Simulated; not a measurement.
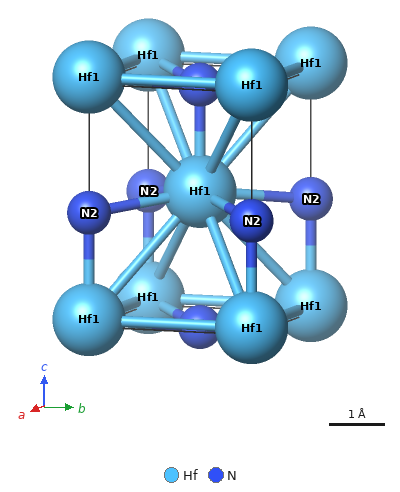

The structure (ball-and-stick view of the cell 2 times as large as that of the calculation, set on its symmetry axes, seen slightly off an axis; atoms are numbered from 1 in the order of the input). An atom can appear more than once, as a periodic image.

# Two runs on HfN

System: HfN (2 atoms in the cell).
Method of run A: DFT, LDA, all-electron LAPW, scalar-relativistic, no spin polarisation.

The structure derives from an entry of the Crystallography Open Database. Text and figures count atoms from 1; the logs count them from 0 in places.

## Input, run A
```yaml
crystal:
  lattice:
    - [0.0, 2.256, 2.256]
    - [2.256, 0.0, 2.256]
    - [2.256, 2.256, 0.0]
  atoms:
    - { symbol: Hf, position: [-0.03, -0.03, 0.03] }
    - { symbol: "N", position: [0.53, 0.53, 0.47] }
kpoints:
  mp_grid: { grid: [9, 9, 9] }
scf:
  occupations: { method: fermi_dirac, width: 0.03 }
hamiltonian:
  xc: lda
  pseudopotentials: { kind: all_electron, lapw: { basis_error: 0.001 } }
output:
  forces: true
  stress: true
  eigenvalues: true
  populations: true
```

Command:
```bash
dft run input.yaml --threads 1 --pin off --max-ram 2048MiB --backend cpu --events-out ev --progress --plain --runs-dir out
```

Hardware: 1 thread of Arm Neoverse V2, 112 GiB of memory available, shared host.

## Output, shortened to warnings, some set-up lines, iterations and results (run A)
```
Basis set: ecut = 456.40911425911474 eV, 531 PW (Γ), exchange–correlation at level 2
Symmetry: 8 space group operations
k-points: 75 of 729 (time reversal used)
Initial density: superposition of atomic densities (chi_scale 0.1, normalization cell, long waves kept (reshape's long-wave potential 0.00 eV rms))
[...]
SCF iter   1: F=—  HF=-411491.494243 eV  |F-HF|=—  |Δ(HF+E_count)|=         —  Δρ=1.41e-1  dr2=5.88e0  ethr=1.15e-2  ⟨swp⟩=2.0  Hψ=14205  notcnv=0
SCF iter   2: F=—  HF=-411489.609032 eV  |F-HF|=—  |Δ(HF+E_count)|=    1.89e0  Δρ=3.80e-2  dr2=3.87e-1  ethr=7.60e-4  ⟨swp⟩=2.0  Hψ=11645  notcnv=0
SCF iter   3: F=—  HF=-411489.537642 eV  |F-HF|=—  |Δ(HF+E_count)|=         —  Δρ=3.29e-2  dr2=3.44e-1  ethr=7.60e-4  ⟨swp⟩=2.0  Hψ=6853  notcnv=0
SCF iter   4: F=—  HF=-411489.520282 eV  |F-HF|=—  |Δ(HF+E_count)|=   1.74e-2  Δρ=1.21e-2  dr2=4.41e-2  ethr=6.74e-4  ⟨swp⟩=2.9  Hψ=6672  notcnv=0
SCF iter   5: F=—  HF=-411489.438917 eV  |F-HF|=—  |Δ(HF+E_count)|=   8.14e-2  Δρ=4.09e-3  dr2=2.09e-3  ethr=8.65e-5  ⟨swp⟩=3.0  Hψ=7100  notcnv=0
SCF iter   6: F=—  HF=-411489.438085 eV  |F-HF|=—  |Δ(HF+E_count)|=   8.32e-4  Δρ=1.25e-3  dr2=4.20e-4  ethr=4.10e-6  ⟨swp⟩=2.9  Hψ=6951  notcnv=0
SCF iter   7: F=—  HF=-411489.438024 eV  |F-HF|=—  |Δ(HF+E_count)|=   6.14e-5  Δρ=4.68e-4  dr2=5.55e-5  ethr=8.24e-7  ⟨swp⟩=2.0  Hψ=6443  notcnv=0
SCF iter   8: F=—  HF=-411489.438018 eV  |F-HF|=—  |Δ(HF+E_count)|=   6.10e-6  Δρ=1.46e-4  dr2=3.81e-6  ethr=1.09e-7  ⟨swp⟩=2.0  Hψ=6443  notcnv=0
SCF iter   9: F=—  HF=-411489.438015 eV  |F-HF|=—  |Δ(HF+E_count)|=   3.12e-6  Δρ=6.06e-5  dr2=7.23e-7  ethr=7.48e-9  ⟨swp⟩=2.9  Hψ=6621  notcnv=0
SCF iter  10: F=-411489.438015 eV  HF=-411489.438015 eV  |F-HF|=2.05e-8  |Δ(HF+E_count)|=   6.54e-8  Δρ=1.91e-5  dr2=7.41e-8  ethr=1.42e-9  ⟨swp⟩=2.0  Hψ=6442  notcnv=0
SCF 1 converged in 10 iterations: F = -411489.438015 eV  dr2 = 7.41e-8
SCF converged after 10 iterations
Free energy (F): -411489.438015 eV
Harris-Foulkes:  -411489.438015 eV  (|F-HF|=2.05e-8)
Internal energy: -411489.436303 eV  (E = F + TS)
E sigma→0 (E₀):  -411489.437159 eV
Entropy (-TS):   -0.001711 eV (-0.856 meV/atom)
Fermi energy:    23.852216 eV
--- Per-component energies (eV) ---
  E_band       = -5349.536045
  E_kinetic    = 457564.451838
  E_xc         = -8349.158050
  E_electrostatic = -860704.730092  (all electrons and nuclei)
  E_smearing   = -0.001711  (= −TS)
  E_closure    = 0.000000  (closes the sum)
  E_atoms      = -411468.675594  (free atoms, spherical and without spin; not in F)
  Σ components = -411489.438015   (vs F -411489.438015, Δ=0.00e0)
  Basis errors (estimates in eV, not in F): energy 4.4e-4 per atom: plane waves 4.0e-4 (2.3e-4 summed), levels above the bands 4.6e-139, relativity 1.7e-8, radial functions 3.8e-5, core shells 5.7e-11; eigenvalues (radial functions only) 1.7e-6; not estimated: angular momenta, meshes, grids; target …
--- Forces (eV/Å), atoms counted from 1 ---
  atom   1  Hf     0.00000000     0.00000000     3.37583538
  atom   2  N     -0.00000000     0.00000000    -3.37587209
  max |Σ_I F_I| component: 3.67e-5 eV/Å
--- Stress (GPa, compression-positive) ---
       -7.549662       0.000000       0.000000
        0.000000      -7.549662       0.000000
        0.000000       0.000000      20.451110
  P = ⅓ Tr σ = 1.7839 GPa (17.839 kbar)
--- Löwdin populations: 2 sites ---
  site symbol       q [e]
     0     Hf     71.3321
     1      N      7.6169
  spilling = 0.000646 (of n_electrons = 79.000000)
```

The input of run B differs as follows (lines with − go, lines with + come):
```diff
-  pseudopotentials: { kind: all_electron, lapw: { basis_error: 0.001 } }
+  pseudopotentials: { kind: paw }
```

What does this change do to the results?

The total energies belong to different models, so their difference says nothing on which is more stable or more accurate. The pressure goes from 1.78 to 1.63 GPa. The SCF takes 6 iterations against 10. The plane waves at Γ go from 531 to 459. On the same kind of shared host run B took about 0.089 times as long. The two runs start from different initial densities, which also moves the count.

## Output, shortened to warnings, some set-up lines, iterations and results (run B)
```
Basis set: ecut = 420 eV, 459 PW (Γ)
Symmetry: 8 space group operations
k-points: 75 of 729 (time reversal used)
Initial density: superposition of atomic densities (neutral atoms: chi_scale 0, normalization atom), corrected by the library's trained network
[...]
SCF iter   1: F=—  HF=-15854.210123 eV  |F-HF|=—  |Δ(HF+E_count)|=         —  Δρ=1.07e-2  dr2=2.59e-2  ethr=1.77e-3  ⟨swp⟩=5.6  Hψ=6539  notcnv=0
SCF iter   2: F=—  HF=-15854.204043 eV  |F-HF|=—  |Δ(HF+E_count)|=   6.08e-3  Δρ=3.75e-3  dr2=2.71e-3  ethr=8.34e-5  ⟨swp⟩=2.1  Hψ=2444  notcnv=0  defer=15
SCF iter   3: F=—  HF=-15854.203358 eV  |F-HF|=—  |Δ(HF+E_count)|=   6.85e-4  Δρ=7.21e-4  dr2=6.47e-5  ethr=8.75e-6  ⟨swp⟩=2.0  Hψ=1716  notcnv=0  defer=15
SCF iter   4: F=—  HF=-15854.203346 eV  |F-HF|=—  |Δ(HF+E_count)|=   1.20e-5  Δρ=2.62e-4  dr2=8.72e-6  ethr=2.09e-7  ⟨swp⟩=2.1  Hψ=2660  notcnv=0  defer=15
SCF iter   5: F=—  HF=-15854.203331 eV  |F-HF|=—  |Δ(HF+E_count)|=   1.50e-5  Δρ=4.38e-5  dr2=1.66e-7  ethr=2.81e-8  ⟨swp⟩=2.1  Hψ=2657  notcnv=0  defer=15
SCF iter   6: F=-15854.203331 eV  HF=-15854.203331 eV  |F-HF|=1.28e-8  |Δ(HF+E_count)|=   2.12e-8  Δρ=8.95e-6  dr2=7.04e-9  ethr=3.23e-10  ⟨swp⟩=6.7  Hψ=7335  notcnv=0
SCF 1 converged in 6 iterations: F = -15854.203331 eV  dr2 = 7.04e-9
SCF converged after 6 iterations
Free energy (F): -15854.203331 eV
Harris-Foulkes:  -15854.203331 eV  (|F-HF|=1.28e-8)
Internal energy: -15854.201614 eV  (E = F + TS)
E sigma→0 (E₀):  -15854.202472 eV
Entropy (-TS):   -0.001717 eV (-0.858 meV/atom)
Fermi energy:    23.491079 eV
--- Per-component energies (eV) ---
  E_band       = 175.301004
  E_kinetic    = 559.643871
  E_local      = -4752.871770  (includes V_loc(G=0)·N_el)
  E_nonlocal   = -1184.913319
  E_hartree    = 2252.758530
  E_xc         = -359.210795
  E_vxc        = -345.539865  (∫ρ·V_xc dr)
  E_paw        = -6804.544837  (= ΣΔE_a)
  E_vpaw       = 1393.465909  (= ΣTr[D̂ρ^β])
  E_aug_tail   = 0.000092  (compensation charges beyond the density's cutoff)
  E_ewald      = -5567.600673
  E_core_change = 2.537287  (= ΣΔE_core)
  E_smearing   = -0.001717  (= −TS)
  E_closure    = -0.000000  (closes the sum)
  Σ components = -15854.203331   (vs F -15854.203331, Δ=0.00e0)
--- Forces (eV/Å), atoms counted from 1 ---
  atom   1  Hf     0.00000000     0.00000000     3.36350146
  atom   2  N     -0.00000000     0.00000000    -3.36345430
  max |Σ_I F_I| component: 4.72e-5 eV/Å
--- Stress (GPa, compression-positive) ---
       -7.638287       0.000000       0.000000
        0.000000      -7.638287       0.000000
        0.000000       0.000000      20.153501
  P = ⅓ Tr σ = 1.6256 GPa (16.256 kbar)
--- Löwdin populations: 2 sites ---
  site symbol       q [e]
     0     Hf     25.3410
     1      N      5.6047
  spilling = 0.001749 (of n_electrons = 31.000000)
```

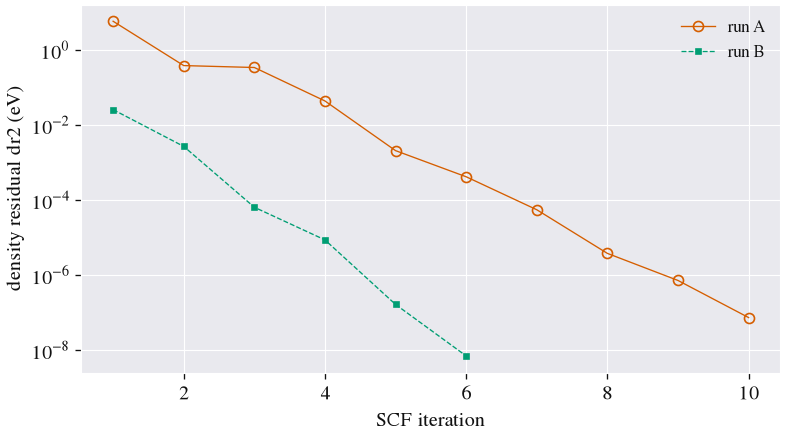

Convergence of the two runs: density residual dr2 against the SCF iteration. Run A takes 10 iterations in all, and run B takes 6.

## The two runs side by side

```tsv
quantity	run A	run B
outcome	converged	converged
free energy per atom (eV)	−205744.7190	−7927.1017
energy per atom, smearing taken to zero (eV)	−205744.7186	−7927.1012
pressure (GPa)	1.78	1.63
largest force (eV/Å)	3.376	3.364
SCF iterations	10	6
irreducible k-points	75	75
plane waves at Γ	531	459
wall time (shared host)	46 s	4.1 s
```

For both runs: Spin–orbit coupling is left out, which matters for Hf. The cell holds an odd number of electrons but the run has no spin polarisation.
